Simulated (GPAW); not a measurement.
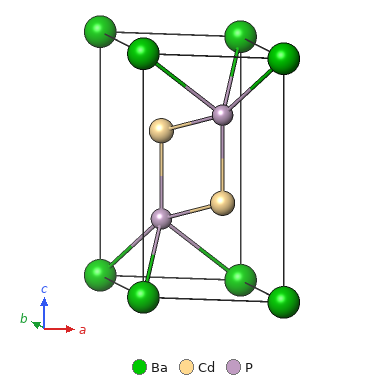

System: BaCd₂P₂, space group P-3m1 (No. 164). The picture shows the conventional cell.

Input file:
```
from ase.eos import EquationOfState
from ase.io import Trajectory, read
from ase.units import GPa
from gpaw import GPAW, PW

atoms = read('BaCd2P2.xyz')

traj = Trajectory('eos.traj', 'w')
volumes, energies = [], []
for x in [0.94, 0.96, 0.98, 1.0, 1.02, 1.04, 1.06]:
    a = atoms.copy()
    a.set_cell(atoms.cell * x**(1 / 3), scale_atoms=True)
    calc = GPAW(mode=PW(600),
                xc='PBE',
                kpts={'size': (7, 7, 4), 'gamma': True},
                occupations={'name': 'fermi-dirac', 'width': 0.05},
                nbands=37,
                convergence={'density': 1e-05, 'energy': 1e-05},
                maxiter=150,
                txt=f'eos-{x:.2f}.txt')
    a.calc = calc
    energies.append(a.get_potential_energy(force_consistent=True))
    volumes.append(a.get_volume())
    p = -a.get_stress()[:3].mean() / GPa
    calc.write(f'eos-{x:.2f}.gpw')
    traj.write(a)
    print(f'{x:.2f} {volumes[-1]:10.4f} A^3 {energies[-1]:14.6f} eV {p:9.3f} GPa', flush=True)

v0, e0, B = EquationOfState(volumes, energies, eos='birchmurnaghan').fit()
print(f'V0 = {v0:.4f} A^3, E0 = {e0:.6f} eV, B0 = {B / GPa:.2f} GPa')
```

Run as:
```bash
OMP_NUM_THREADS=1 python run.py
```

Method: PAW DFT in plane waves, on a grid or in atomic orbitals, no spin polarisation; energies at scaled volumes of the given cell, shape and fractions fixed, counted from the fit's minimum, third-order Birch-Murnaghan fit (GPAW 26.7.0). Level: PBE.

k mesh 7×7×4; occupations Fermi–Dirac; smearing width 0.05 eV; potentials GPAW PAW data sets (gpaw data 1.2.1); wave cutoff 600 eV; program settings basis pw.

Predict the energy and pressure against volume. The volume takes the values 24.41, 24.93, 25.45, 25.97, 26.49, 27.01, 27.53 Å³/atom.

A third-order Birch–Murnaghan fit gives V0 = 26.13 Å³/atom, B0 = 53.1 GPa and B′ = 4.6. The energy is 21.37 meV/atom at volume 24.41 Å³/atom and 11.17 meV/atom at 27.53 Å³/atom; the lowest computed point is at volume 25.97 Å³/atom (0.18 meV/atom). The pressure falls from 4.22 GPa at volume 24.41 Å³/atom to −2.46 GPa at 27.53 Å³/atom, and changes sign near 26.13 Å³/atom.

```tsv
volume (Å³/atom)	energy (meV/atom)	pressure (GPa)
24.41	21.37	4.22
24.93	10.03	2.77
25.45	3.12	1.48
25.97	0.18	0.33
26.49	0.78	-0.71
27.01	4.55	-1.63
27.53	11.17	-2.46
```

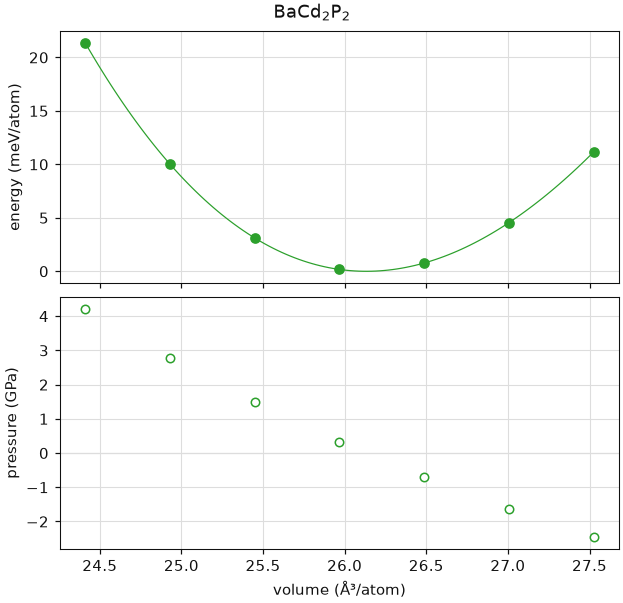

Keep in mind: the atomic fractions, and in a volume scan the shape, are frozen while scaling, which makes layered, chain and framework solids too stiff.

Run time: the PBE equation of state behind this (5 atoms in its input) needed 7.4 min (wall time) on one thread of Intel Xeon Platinum 8488C (Sapphire Rapids). The host was shared with other jobs, which can slow a run.
